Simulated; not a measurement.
# EuFe₂As₂: density-of-states calculation (part 1 of 2)

System: EuFe₂As₂ (I4/mmm, 5 atoms in the cell).
Method: DFT PBE+U, spin-orbit coupling, plane waves, PAW, Ueff = 6 eV on Eu f.

The structure derives from an entry of the Crystallography Open Database. Figures and captions count atoms from 1; the log counts them from 0 in places.

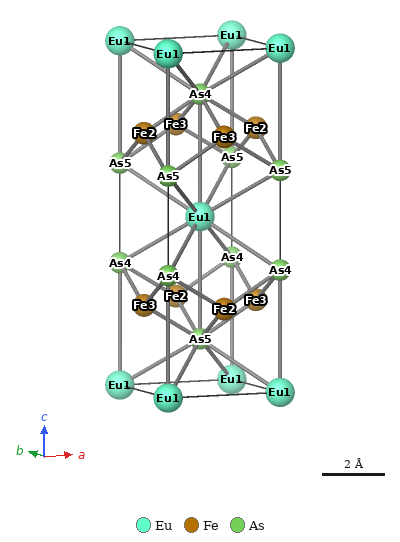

Fig. 1: The structure (ball-and-stick view of the cell 2 times as large as that of the calculation, set on its symmetry axes, seen slightly off an axis; atoms are numbered from 1 in the order of the input). An atom can appear more than once, as a periodic image.

### Input
```yaml
crystal:
  lattice:
    - [0.0, 2.8045716783, 5.6375952839]
    - [2.8045716783, 0.0, 5.6375952839]
    - [2.8045716783, 2.8045716783, 0.0]
  atoms:
    - { symbol: Eu, position: [0.0, 0.0, 0.0], spin: 7.0, spin_axis: [0.0, 0.0, 1.0] }
    - { symbol: Fe, position: [0.75, 0.75, 0.75], spin: 2.5, spin_axis: [0.0, 0.0, -1.0] }
    - { symbol: Fe, position: [0.25, 0.25, 0.25], spin: 2.5, spin_axis: [0.0, 0.0, -1.0] }
    - { symbol: As, position: [0.3552162387, 0.3552162387, 0.6447837613] }
    - { symbol: As, position: [0.6447837613, 0.6447837613, 0.3552162387] }
basis:
  ecutwfc: 420
  ecutrho_ratio: 4
kpoints:
  mp_grid: { grid: [6, 6, 6] }
hamiltonian:
  xc: pbe
  hubbard: { sites: [{ species: Eu, l: f, u_eff: 6.0 }] }
scf:
  occupations: { method: gaussian, width: 0.05 }
  lower_state_search: "off"
output:
  forces: true
  stress: true
  eigenvalues: true
  populations: true
  hubbard: { sites: [{ species: Eu, l: f }] }
  dos: { projected: true, de: 0.02 }
  write_density: true
  write_potential: true
  elf: true
  volumetric_format: npy
magnetization:
  noncollinear: true
  spin_orbit: true
checkpoint:
  read: start.run
  write: ck
  compress: false
  write_wavefunctions: false
  write_every: 100000
```

Command:
```bash
dft run input.yaml --threads 4 --pin off --max-ram 7168MiB --backend cpu --events-out ev --progress --plain --runs-dir out
```

### Log
```
Warning: output.stress: scf.convergence.dr2_threshold = 1e-7 eV (the SCF's general default) is looser than the 5e-10 eV advised for a printed stress (1e-10 eV for each atom of the cell: 5). What an SCF threshold leaves in a stress goes as its square root, and in the free energy as the threshold itself, and one threshold admits the most on a small cell: of the crystals measured, under no hybrid functional and no lock of the moments, on runs that ended without the residual-converged pass, on stresses that held no estimate of that error, the worst erred by over 100 MPa in a component at 1e-7 eV an atom and by under 5 at 1e-10. Set scf.convergence.dr2_threshold to 5e-10 eV or tighter. The threshold is an SCF's pass mark: one that does not reach it within its budget of iterations ends unconverged, or closes short of it on a stop that the run arms, and scf.convergence.dr2_threshold's page says what that costs each kind of run
Eu: projections on atomic orbitals take those of the free atom [Kr 4d10] 4f7 5s2 5p6 5d0 6s2, of charge +0.00 (hamiltonian.pseudopotentials.projection_atoms); the dataset's partial waves leave at most 9.9e-4 of an orbital's norm unspanned inside its sphere
Fe: projections on atomic orbitals take those of the free atom [Ne] 3s2 3p6 3d6 4s2, of charge +0.00 (hamiltonian.pseudopotentials.projection_atoms); the dataset's partial waves leave at most 1.4e-9 of an orbital's norm unspanned inside its sphere
As: projections on atomic orbitals take those of the free atom [Ar] 3d10 4s2 4p3, of charge +0.00 (hamiltonian.pseudopotentials.projection_atoms); the dataset's partial waves leave at most 1.3e-9 of an orbital's norm unspanned inside its sphere
Engine: dft, aarch64-unknown-linux-gnu
Pseudopotentials: kind: paw_fr
Pseudopotential: Eu, paw_fr, valence charge 17, recommended cutoff 420 eV (normal), Eu.paw#standard-fr
Pseudopotential: Fe, paw_fr, valence charge 16, recommended cutoff 420 eV (normal), Fe.paw#standard-fr
Pseudopotential: As, paw_fr, valence charge 15, recommended cutoff 420 eV (normal), As.paw#standard-fr
Functional definition: PBE
  parameter kappa = 0.804
  parameter beta = 0.06672455060314922
  exchange = pbe_x(kappa = kappa, mu = beta*pi^2/3)
  correlation = pbe_c(beta = beta)
Crystal: 5 atoms, lattice volume = 88.686 Å³
Basis set: ecut = 420 eV, 1719 PW (Γ), exchange–correlation on 90×90×54 points (8 copies of the dense FFT grid, shifted against one another)
Bands: 96, of which v1, the nominal top of the filled ones, is band 79 counted from 1 (78 counted from 0)
Symmetry: 8 space group operations + 8 with time reversal
Magnetic group: BNS 139.537 (UNI 1197), of the structure as read, at distance tolerance 4.5e-5 Å
k-points: 30 of 216 (time reversal used)
Projection manifold: j_resolved (fully-relativistic pseudo-atomic orbitals)
Non-local potential: Eu, projectors of the file, l = 0: 3, l = 1: 4, l = 2: 4, l = 3: 6
Non-local potential: Fe, projectors of the file, l = 0: 3, l = 1: 4, l = 2: 6, l = 3: 2
Non-local potential: As, projectors of the file, l = 0: 2, l = 1: 4, l = 2: 6, l = 3: 2
PAW form: soft (Blöchl's): semilocal exchange-correlation on the pseudo side does not see the compensation charge
PAW one-centre angular grid: Eu, 590 points (default); XC on 64 Gauss nodes
PAW one-centre angular grid: Fe, 590 points (default); XC on 64 Gauss nodes
PAW one-centre angular grid: As, 590 points (default); XC on 64 Gauss nodes
Initial density: read from a saved state, or passed on in memory by an earlier SCF of this step, an earlier step, the calling program or the single point that the run made first
Stability of the state it starts from, as read at its close in the noncollinear treatment: not read negative (Ritz values of 1 − χ₀K, real part plus size of imaginary part, from 0.042 to 0.25, by its mixing steps under the symmetry group of the SCF that read it)
Starting moments: Σ|m| = 12 μB on 3 of 5 sites; this step starts from the density that it was given
Initial wavefunctions: pseudopotential atomic-orbital guess
Functional: x = pbe(κ = 0.804, μ = 0.2195149727645171), c = pbe(β = 0.06672455060314922)
iter 1 solved again at ethr=7.36e-6 eV; its pass at ethr=3.10e-3 eV (dr2=5.81e-3 eV) is discarded
SCF iter   1: F=—  HF=-27452.159359 eV  |F-HF|=—  |Δ(HF+E_count)|=         —  Δρ=5.71e-3  dr2=2.34e-3  dr2_m=6.63e-3  ethr=7.36e-6  |M|=6.99e0 ∫|m|=7.21e0 μB  |m|>n=0.0e0 m-floor=0.0e0 τ_xc=7.5e-4 mc-row=0.0e0  β_m=0.30  ⟨swp⟩=3.5  Hψ=21670  notcnv=0
preconditioner: auto → Kerker (q_TF=auto, 2.676 Å⁻¹)  [metal: Δε(μ)=0.009 eV  Ē_g=8.330 eV  σ=0.050 eV  W_gap=0.10  n_scr=32 (ndim 8)  ℏωp=25.2 eV  f_vac=0.000  D(μ)=3.60/eV (n_scr^D=32)]
spin=Noncollinear: Kerker preconditioning applied to the charge; magnetization (m_x, m_y, m_z) channels mix plain (no charge-response kernel on spin).
SCF iter   2: F=—  HF=-27452.160028 eV  |F-HF|=—  |Δ(HF+E_count)|=   6.69e-4  Δρ=5.32e-3  dr2=3.07e-4  dr2_m=5.75e-3  ethr=2.96e-6  |M|=6.97e0 ∫|m|=7.21e0 μB  |m|>n=0.0e0 m-floor=0.0e0 τ_xc=7.2e-4 mc-row=0.0e0  β_m=0.65  ⟨swp⟩=2.0  Hψ=3623  notcnv=0
SCF iter   3: F=—  HF=-27452.161502 eV  |F-HF|=—  |Δ(HF+E_count)|=   1.47e-3  Δρ=4.33e-3  dr2=1.47e-3  dr2_m=3.81e-3  ethr=3.88e-7  |M|=6.93e0 ∫|m|=7.24e0 μB  |m|>n=0.0e0 m-floor=0.0e0 τ_xc=6.9e-4 mc-row=0.0e0  β_m=0.22  ⟨swp⟩=2.5  Hψ=5470  notcnv=0
SCF iter   4: F=—  HF=-27452.162509 eV  |F-HF|=—  |Δ(HF+E_count)|=   1.01e-3  Δρ=3.02e-3  dr2=1.31e-4  dr2_m=1.86e-3  ethr=3.88e-7  |M|=6.90e0 ∫|m|=7.27e0 μB  |m|>n=0.0e0 m-floor=0.0e0 τ_xc=6.6e-4 mc-row=0.0e0  β_m=0.58  ⟨swp⟩=2.3  Hψ=5262  notcnv=0
SCF iter   5: F=—  HF=-27452.163327 eV  |F-HF|=—  |Δ(HF+E_count)|=   8.18e-4  Δρ=7.88e-4  dr2=1.39e-4  dr2_m=1.27e-4  ethr=1.66e-7  |M|=6.83e0 ∫|m|=7.35e0 μB  |m|>n=0.0e0 m-floor=0.0e0 τ_xc=6.4e-4 mc-row=0.0e0  β_m=0.61  ⟨swp⟩=3.4  Hψ=6227  notcnv=0
SCF iter   6: F=—  HF=-27452.163422 eV  |F-HF|=—  |Δ(HF+E_count)|=   9.49e-5  Δρ=3.29e-4  dr2=2.84e-6  dr2_m=2.21e-5  ethr=1.66e-7  |M|=6.85e0 ∫|m|=7.34e0 μB  |m|>n=0.0e0 m-floor=0.0e0 τ_xc=6.4e-4 mc-row=0.0e0  β_m=0.73  ⟨swp⟩=2.2  Hψ=4523  notcnv=0
SCF iter   7: F=—  HF=-27452.163506 eV  |F-HF|=—  |Δ(HF+E_count)|=   8.37e-5  Δρ=1.36e-4  dr2=4.17e-6  dr2_m=3.79e-6  ethr=3.60e-9  |M|=6.84e0 ∫|m|=7.34e0 μB  |m|>n=0.0e0 m-floor=0.0e0 τ_xc=6.5e-4 mc-row=0.0e0  β_m=0.87  ⟨swp⟩=3.1  Hψ=6058  notcnv=0
SCF iter   8: F=—  HF=-27452.163508 eV  |F-HF|=—  |Δ(HF+E_count)|=   2.38e-6  Δρ=4.97e-5  dr2=7.25e-7  dr2_m=5.02e-7  ethr=3.60e-9  |M|=6.84e0 ∫|m|=7.35e0 μB  |m|>n=0.0e0 m-floor=0.0e0 τ_xc=6.5e-4 mc-row=0.0e0  β_m=0.89  ⟨swp⟩=2.2  Hψ=5229  notcnv=0
SCF iter   9: F=—  HF=-27452.163508 eV  |F-HF|=—  |Δ(HF+E_count)|=   3.50e-7  Δρ=2.53e-5  dr2=6.28e-7  dr2_m=1.39e-8  ethr=9.18e-10  |M|=6.84e0 ∫|m|=7.35e0 μB  |m|>n=0.0e0 m-floor=0.0e0 τ_xc=6.5e-4 mc-row=0.0e0  β_m=0.85  ⟨swp⟩=3.0  Hψ=5692  notcnv=0
iter 10 met the thresholds in force, and the SCF goes on: an eigenvalue changes by 1.07 meV, over its tolerance of 0.50 meV (output.eigenvalues, Limitations)
SCF iter  10: F=-27452.163508 eV  HF=-27452.163508 eV  |F-HF|=5.77e-8  |Δ(HF+E_count)|=   3.60e-8  Δρ=7.47e-6  dr2=5.64e-8  dr2_m=1.47e-9  ethr=1.27e-10  |M|=6.84e0 ∫|m|=7.35e0 μB  |m|>n=0.0e0 m-floor=0.0e0 τ_xc=6.5e-4 mc-row=0.0e0  β_m=0.76  ⟨swp⟩=12.8  Hψ=26694  notcnv=0
SCF iter  11: F=-27452.163508 eV  HF=-27452.163508 eV  |F-HF|=1.23e-9  |Δ(HF+E_count)|=   4.84e-9  Δρ=1.79e-6  dr2=2.63e-9  dr2_m=1.40e-10  ethr=7.14e-11  |M|=6.84e0 ∫|m|=7.35e0 μB  |m|>n=0.0e0 m-floor=0.0e0 τ_xc=6.5e-4 mc-row=0.0e0  ⟨swp⟩=8.2  Hψ=22069  notcnv=0
SCF 1 converged in 11 iterations: F = -27452.163508 eV  dr2 = 2.63e-9
  greatest PAW one-centre occupation: 1.000 electrons in one spin orbital (limit 2), on the Fe atom at site 1 (counted from 0), in its partial waves of l = 1
```

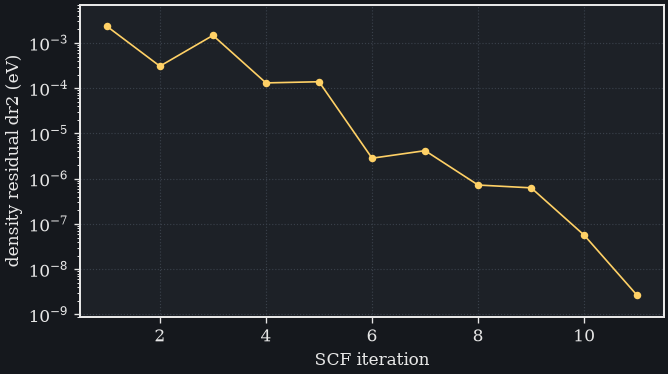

Fig. 2: Convergence of the self-consistent field: density residual dr2 against the SCF iteration. The residual comes down, with one marked jump up, by a factor of about 5, at step 3.

```
SCF converged after 11 iterations
an eigenvalue changed by more than its tolerance at an iteration that met the thresholds in force, so the SCF went on 1 time: the last check found none over its tolerance
Magnetization: |M| = 6.8404 μB,  M = (+0.0000, +0.0000, +6.8404) μB
Absolute magnetization: 7.3470 μB (∫|m|, with the PAW one-centre terms)
  site 0: m = (+0.0000, +0.0000, +6.8797) μB, |m| = 6.8797 μB  (R = 1.34 Å)
  site 1: m = (+0.0000, +0.0000, -0.0985) μB, |m| = 0.0985 μB  (R = 0.95 Å)
  site 2: m = (+0.0000, +0.0000, -0.0985) μB, |m| = 0.0985 μB  (R = 0.95 Å)
  site 3: m = (-0.0000, +0.0000, -0.0162) μB, |m| = 0.0162 μB  (R = 0.95 Å)
  site 4: m = (-0.0000, -0.0000, -0.0162) μB, |m| = 0.0162 μB  (R = 0.95 Å)
Free energy (F): -27452.163508 eV
Harris-Foulkes:  -27452.163508 eV  (|F-HF|=1.23e-9)
Internal energy: -27452.160588 eV  (E = F + TS)
E sigma→0 (E₀):  -27452.162048 eV
Entropy (-TS):   -0.002920 eV (-0.584 meV/atom)
Fermi energy:    14.506646 eV
--- Per-component energies (eV) ---
  E_band       = -848.790956
  E_kinetic    = 1272.875964
  E_local      = -10689.006412  (includes V_loc(G=0)·N_el)
  E_nonlocal   = -424.720536
  E_hartree    = 5024.169721
  E_xc         = -574.571265
  E_vxc        = -669.566670  (∫ρ·V_xc dr)
  E_hubbard    = 0.178489  (on-site DFT+U / exact-exchange correction)
  E_vhub       = -20.549340  (the Hubbard potential's part of the band-sum identity)
  E_paw        = -12806.543061  (= ΣΔE_a)
  E_vpaw       = -366.161792  (= ΣTr[D̂ρ^β])
  E_aug_tail   = 0.001758  (compensation charges beyond the density's cutoff)
  E_ewald      = -9254.545247
  E_smearing   = -0.002920  (= −TS)
  E_closure    = 0.000000  (closes the sum)
  Σ components = -27452.163508   (vs F -27452.163508, Δ=0.00e0)
--- Hubbard shell moments (per corrected site; Tr N, ν in electrons; μ in μ_B) ---
  shell 0: Tr N=6.9688  μ_S=(-0.0000, -0.0000, +6.9026)  μ_L=(+0.0000, +0.0000, +0.0036)  μ=(+0.0000, +0.0000, +6.9062)  ν=0.1927 along (-0.000, +0.000, +1.000)
--- Forces (eV/Å), atoms counted from 1 ---
  atom   1  Eu    -0.00000000     0.00000000    -0.00000000
  atom   2  Fe    -0.00000000     0.00000000     0.00000000
  atom   3  Fe    -0.00000000     0.00000000     0.00000000
  atom   4  As    -0.00000000     0.00000000     0.00821722
  atom   5  As    -0.00000000     0.00000000    -0.00821722
  max |Σ_I F_I| component: 1.26e-17 eV/Å
--- Stress (GPa, compression-positive) ---
       -0.095942       0.000000       0.000000
        0.000000      -0.095942      -0.000000
        0.000000      -0.000000      -0.105644
  P = ⅓ Tr σ = -0.0992 GPa (-0.992 kbar)
--- Band table (eV; the first three rows and the last of 30) ---
```

Timing: the PBE+U single point with spin-orbit coupling behind this (5 atoms in its input) took 63 s of wall time on 4 threads of Arm Neoverse V2, with a peak memory of 1.7 GiB. The host was shared with other jobs. The program was a development build.
